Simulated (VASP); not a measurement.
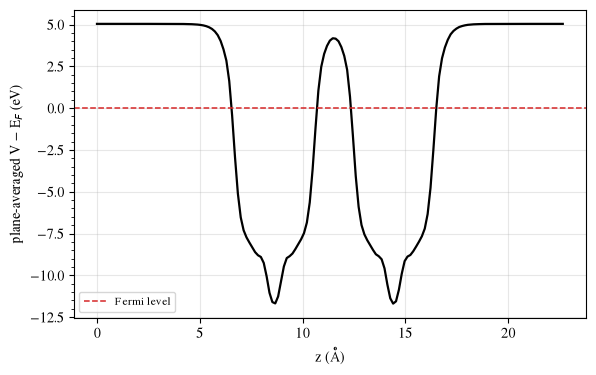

Figure 1: PtSe2 (slab). Plane average of the electrostatic potential (local pseudopotential plus Hartree) felt by an electron across the slab.

Method: VASP 6.6.1, Kohn-Sham DFT of a periodic cell, PBE with D3(BJ), VASP PAW PBE potentials, recommended.

```xyz
6
Lattice="3.7069 0.0000 0.0000 -1.8535 3.2103 0.0000 0.0000 0.0000 22.7988" Properties=species:S:1:pos:R:3 pbc="T T T"
Se    1.8535    1.0701    4.5000
Se    0.0000    2.1402    7.1495
Se    3.0891    0.0000   10.3094
Se    1.2356    1.0701   12.9589
Pt    0.0000    0.0000    5.8246
Pt   -0.6178    2.1402   11.6340
```

### How far above the Fermi level of the calculation is the vacuum level?

5.0 eV. The slab has a gap, so where the Fermi level lies in it, or at its edge, is a convention, and this isn't a work function in the metallic sense.

### How thick is the slab, and how wide the vacuum?

The outermost nuclei are 8.5 Å apart, in 6 atomic planes; the rest of the cell's height, 14.3 Å, is vacuum.

Timing: the PBE+D3(BJ) single point behind this (6 atoms in its input) took 8 min on one MPI rank of Intel Xeon Platinum 8488C (Sapphire Rapids). The command was `mpirun -np 1 vasp_std > vasp.out`. The host was shared with other jobs.
